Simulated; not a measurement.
Hf2Au: single-point calculation

Hf2Au (I4/mmm, 3 atoms in the cell), set up with DFT, PBE, all-electron PAW with datasets made for the crystal, scalar-relativistic.

The structure derives from an entry of the Crystallography Open Database. Its volume is 0.40 times that of the source entry. It belongs to a series of runs on one base structure; here: volume scaled by 0.4, crystal datasets.

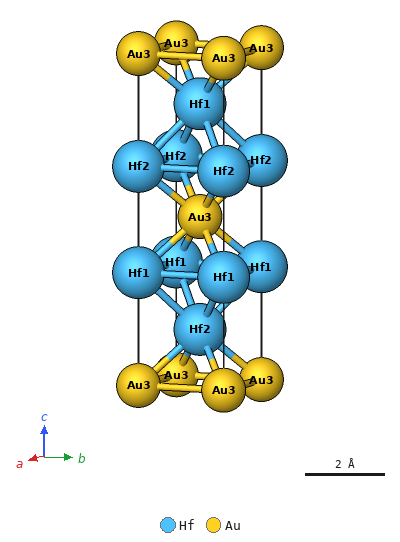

The structure (ball-and-stick view of the cell 2 times as large as that of the calculation, set on its symmetry axes, seen slightly off an axis; atoms are numbered from 1 in the order of the input). An atom can appear more than once, as a periodic image. Near neighbours in the periodic cell (some may lie outside the picture): Hf has 4 Au at 2.17 Å and 8 Hf at 2.28 to 2.38 Å; Au has 4 Au at 2.38 Å and 8 Hf at 2.17 Å.

Outcome

```tsv
quantity	value
outcome	refused by the program
space group (tolerance 0.01 Å)	I4/mmm (139)
hardware	1 thread of Intel Xeon (Sapphire Rapids), 64 GiB of memory available, shared host
```

Diagnosis

The program refused the input: “memory limit exceeded: the `scf loop` phase needs 5.90 GiB against the run's memory maximum of 3.00 GiB; largest carriers: site augmentations 5.15 GiB, unmodelled-tail allowance 0.28 GiB, ion tables 0.23 GiB, wavefunctions 0.16 GiB, density mixer 0.03 GiB …”

Input file
```yaml
crystal:
  lattice:
    - [-1.1902737369, 1.1902737369, 4.2755764364]
    - [1.1902737369, -1.1902737369, 4.2755764364]
    - [1.1902737369, 1.1902737369, -4.2755764364]
  atoms:
    - { symbol: Hf, position: [0.34, 0.34, 0.0] }
    - { symbol: Hf, position: [0.66, 0.66, 0.0] }
    - { symbol: Au, position: [0.0, 0.0, 0.0] }
kpoints:
  mp_grid: { grid: [16, 16, 16] }
scf:
  occupations: { method: fermi_dirac, width: 0.05 }
hamiltonian:
  xc: pbe
  pseudopotentials: { kind: all_electron, datasets: crystal }
output:
  forces: true
  stress: true
  eigenvalues: true
  efg: { contact_densities: true }
```

Launch command:
```bash
dft run input.yaml --threads 1 --pin off --max-ram 3072MiB --backend cpu --events-out ev --progress --plain --runs-dir out
```

What the program printed
```
basis.fft_grid_basis auto: the FFT boxes are laid along the combinations [[1, 0, 1], [0, 1, 1], [0, 0, 1]] of the cell's own vectors, 2.381, 2.381 and 4.595 Å long. The dense box has 20×20×36 points. Along the cell's own vectors, as sized, it would have 36×36×36, 3.24 times as many. Of the 16 symmetry operations that the crystal satisfies within crystal.symmetry.tolerance (time reversal apart; of a slab, those that keep its plane) the dense box along the cell's own vectors carries 16, and the one as laid loses 12 of those. basis.fft_grid_basis: typed keeps the cell's own vectors: state it where this run's energies or levels are differenced outside the engine with another run's, or held beside a run that keeps those vectors.
hamiltonian.pseudopotentials.datasets: crystal makes datasets for this crystal and solves the spheres of its atoms anew in each pass: cutoff 540.0 eV, the density's 2160.0 eV; recipe 9ff510f230af.33, for an error of 0.50 meV an atom under PBE, 1.5 meV for the cell; an energy difference from a run of another recipe may be off by several times the error for the cell, under r2SCAN by more, where some 0.1 meV an atom stays at smaller errors; Hf in spheres of 1.111 Å, 26 of its electrons in bands; Au in spheres of 1.053 Å, 19 of its electrons in bands, 14 on its site; only band paths and densities of states list, in semicore columns, the levels of the semicore shells that are solved separately: 4f of Au
band count auto-derived: 45 (N_el = 71.0; filled up to band 36; 43 by the electrons, moments and atoms)
Hf, Au: output.efg is read without spin–orbit coupling, which moves field gradients at and beside such atoms by some per cent and up to a factor of two; PAW files take it under magnetization.noncollinear and magnetization.spin_orbit
Engine: dft, x86_64-unknown-linux-gnu
Pseudopotentials: kind: all_electron
Pseudopotential: Hf, paw, valence charge 26, recommended cutoff 540 eV (normal), crystal/all_electron/pbe/scalar/gaussian/Hf, Koelling and Harmon's equation, gaussian nucleus
Pseudopotential: Au, paw, valence charge 33, recommended cutoff 540 eV (normal), crystal/all_electron/pbe/scalar/gaussian/Au, Koelling and Harmon's equation, gaussian nucleus
Functional definition: PBE
  parameter kappa = 0.804
  parameter beta = 0.06672455060314922
  exchange = pbe_x(kappa = kappa, mu = beta*pi^2/3)
  correlation = pbe_c(beta = beta)
Error: memory limit exceeded: the `scf loop` phase needs 5.90 GiB against the run's memory maximum of 3.00 GiB; largest carriers: site augmentations 5.15 GiB, unmodelled-tail allowance 0.28 GiB, ion tables 0.23 GiB, wavefunctions 0.16 GiB, density mixer 0.03 GiB; this run sums exchange and correlation above basis.xc_grid: 1 (its plan line states the level, which a resume's fixed deck keeps): xc box scratch, where this phase holds it, is freed by typing basis.xc_grid: 1 where that is served, the dense box, on which forces and the stress change with where the atoms sit on the grid; above 1 it holds sets of fields, each of the dense FFT grid's size, one where xc_sum_sets_ram_shed is told, and more where that grid is small for the threads, which a lower --threads can ease, or where more sets divide its points along the first axis more evenly among the threads; basis.xc_grid: 2 can take less where it holds more than four sets; beside a kernel that the sum folds it holds no such fields, which stand under nonlocal-correlation fold; on files that bring a core charge a lower level frees more under converged xc re-evaluation or converged xc re-evaluation excess, where this phase holds it, and far more under ion tables or, behind the SCF, source scf tables, which hold that charge on the exchange–correlation grid, the cube of the level in points for each point of the dense grid (where the key is left out runs that use forces, runs that use the stress, dielectric runs by a finite field, finite-displacement phonons, runs of phonons.displacement_patterns under a GGA or a meta-GGA, phonons by method: dfpt, dielectric runs by the response, runs on support functions, runs on PAW files under a meta-GGA or a hybrid on one, runs at kind: all_electron or under a hybrid on a GGA, runs under a text's formulas of a gradient, and runs on PAW files that evaluate rPW86 or Becke's exchange or LYP's correlation can take a finer level, which can go by the root key accuracy; a number is taken as typed; a frozen pass over a finer state takes that state's level too); a lower level also moves a phonon response's frequencies, a U that a linear-response series measures and a field's Born charges, by the response (dielectric, § Limitations, in the input reference) or by a finite field; with basis.ecutrho_ratio left out a phonons.method: dfpt run under a GGA can take a denser grid at level 1, and more memory; under checkpoint.post_process_only, output.atomic_orbital_hamiltonian's pass stands at its saved state's level: that level is lowered only in the run that saves the state, and a lower --threads takes less chiefly on a dense grid that is small for the threads; these 45 bands are the automatic count; the count by the electrons, moments and atoms is 43; an scf.n_extra_bands on which a cell solves 43 bands in all can need less memory (or more, where it leaves more of the atoms' orbitals to be made) and can leave out the levels over it with their charge, which can shift the free energy and, with no warning, what is differenced from one; wavefunction blocks cannot be spilled: a run that solves its atoms' spheres anew in each pass reads every wavefunction block at once
with nothing else changed it takes a maximum of at least 5.91 GiB, with nothing to spare, and 6.50 GiB leaves up to a tenth: --max-ram 6.50GiB where that set the maximum, else more of the term that did, and with no share typed, where 6.50 GiB is over 0.88 of the host's memory or its container's limit, a share of 0.88 or more that holds the maximum too (--max-ram-frac F), where one does; The budget is ten elevenths of this run's memory maximum, which was set by `override`, `--max-ram`. Only more of that lifts it, as far as the next of its terms, where there is one: `probe`, the memory found free on the host or within its container's limit (plus what this process already holds); `hard-limit-fraction`, `--max-ram-frac`'s share of the host's memory or its container's limit, at most the whole. Or run on fewer --threads (every phase holds memory for each worker), or reduce the deck (k-points, bands, cutoff, basis.xc_grid; a resume cannot: its deck is fixed); --dry-run prints the memory plan (there is none under scf.eigensolver.kind: dense, nor of a phonons: deck that is refused for the q-mesh of its integrals; under relax.cell it leaves out what runs after the relaxation; the manual's page Python interface lists what else it leaves out, under The engine at run.memory_plan())
```

Run time: the run behind this (3 atoms in its input) lasted 1.2 s of wall time on one thread of Intel Xeon Platinum 8488C (Sapphire Rapids). The machine was shared with other jobs. The program was a development build.
